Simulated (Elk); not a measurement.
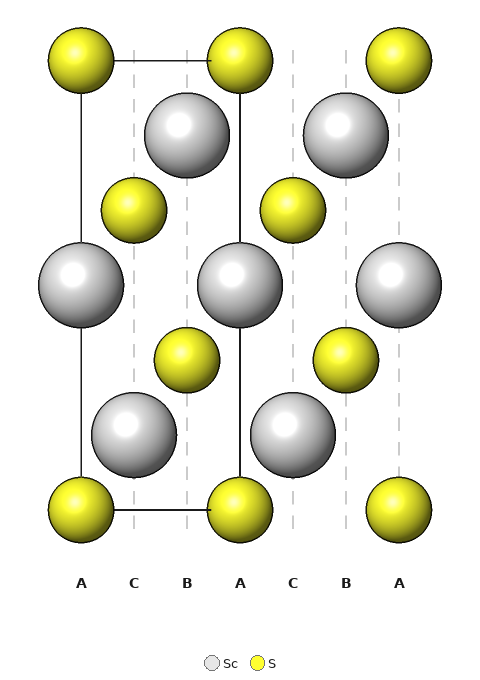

Projection along an edge of the hexagonal mesh, stacking direction [111] upwards. The dashed lines mark the three columns A (0, 0), B (1/3, 2/3) and C (2/3, 1/3). The box is the hexagonal cell of the face-centred cubic lattice. The sequence starts with the first layer at or above the cell's origin.

ScS: a calculation's input that goes back to an entry of the Crystallography Open Database (an earlier step may have relaxed or displaced it).

Read off the stacking sequence over one period.

Answer. S(A) – Sc(C) – S(B) – Sc(A) – S(C) – Sc(B) (six layers in 8.95 Å).

How are the S layers alone stacked?

Answer. S layers alone: ABC, the cubic close-packed type.

Which positions between or in the S layers do the other atoms fill?

Answer. Sc: three octahedral sites in each hexagonal cell.

Heights of the layers:

```csv
layer,atoms (column),height (Å),to next (Å)
1,S(A),0.00,1.49
2,Sc(C),1.49,1.49
3,S(B),2.98,1.49
4,Sc(A),4.47,1.49
5,S(C),5.97,1.49
6,Sc(B),7.46,1.49
```

Cost: the run behind this (2 atoms in its input) needed 48 s (wall time) on one thread (processor not recorded). The command was `OMP_NUM_THREADS=1 elk`.
